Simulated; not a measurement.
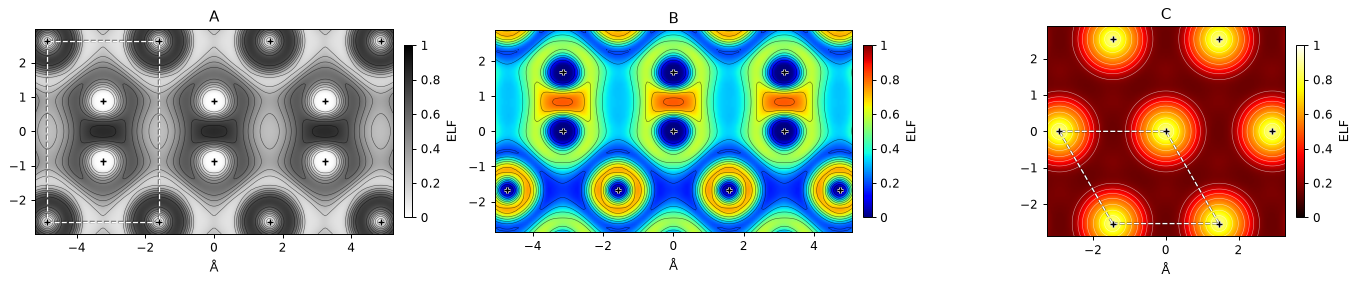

The electron localisation function of 3 systems, each on a plane through atoms (crosses mark nuclei in the plane).

Method: DFT r2SCAN, scalar-relativistic, plane waves, PAW.

System 1: B2W, the (110) plane of the conventional cell. Space group P6/mmm; changed on purpose from its base cell (volume × 0.88, shape and atoms relaxed); computed pressure about 55 GPa in this cell.

```
B W
1.0
     2.90680    0.00000    0.00000
    -1.45340    2.51736    0.00000
     0.00000    0.00000    3.15469
B W
2 1
Direct
  0.33333 0.66667 0.50000
  0.66667 0.33333 0.50000
  0.00000 0.00000 0.00000
```

System 2: NbB2, the (110) plane of the conventional cell. Space group P6/mmm; changed on purpose from its base cell (volume × 0.94, shape and atoms relaxed); computed pressure about 21 GPa in this cell; computed without spin polarisation.

```xyz
3
Lattice="3.0460 0.0000 0.0000 -1.5230 2.6379 0.0000 0.0000 0.0000 3.2401" Properties=species:S:1:pos:R:3 pbc="T T T"
Nb    0.0000    0.0000    0.0000
B     0.0000    1.7586    1.6200
B     1.5230    0.8793    1.6200
```

System 3: Ag, the (001) plane of the conventional cell. Space group P6₃/mmc; changed on purpose from its base cell (strain +0.1312 x Voigt [0, 0, 1, 0, 0, 0], atoms carried along); computed pressure about −9 GPa in this cell.

**Which map belongs to which system?**

Panel A is system 2, NbB2: the plane holds Nb and B. B–B (1.76 Å): the ELF peaks at about 0.85 between the atoms. Panel B is system 1, B2W: the plane holds B and W. B–B (1.68 Å): the ELF peaks at about 0.80 between the atoms. Panel C is system 3, Ag: the plane holds Ag. Ag–Ag (2.93 Å): the ELF is about 0.15 at the midpoint (no shared electron pair shows on this line).

Wall-clock times: r2SCAN single point (2 atoms), 43 s; r2SCAN fixed-volume relaxation (2 runs, 3 atoms), 80 to 89 s each. They ran on one thread of Intel Xeon at 2.5 GHz (Skylake/Cascade Lake). Launch command: `dft run input.yaml --threads 1 --pin off --max-ram 2560MiB --backend cpu --events-out ev --progress --plain --runs-dir out`. The times give a sense of scale, and aren't a controlled comparison. The hosts were shared, so the times are rough. The program was a development build.
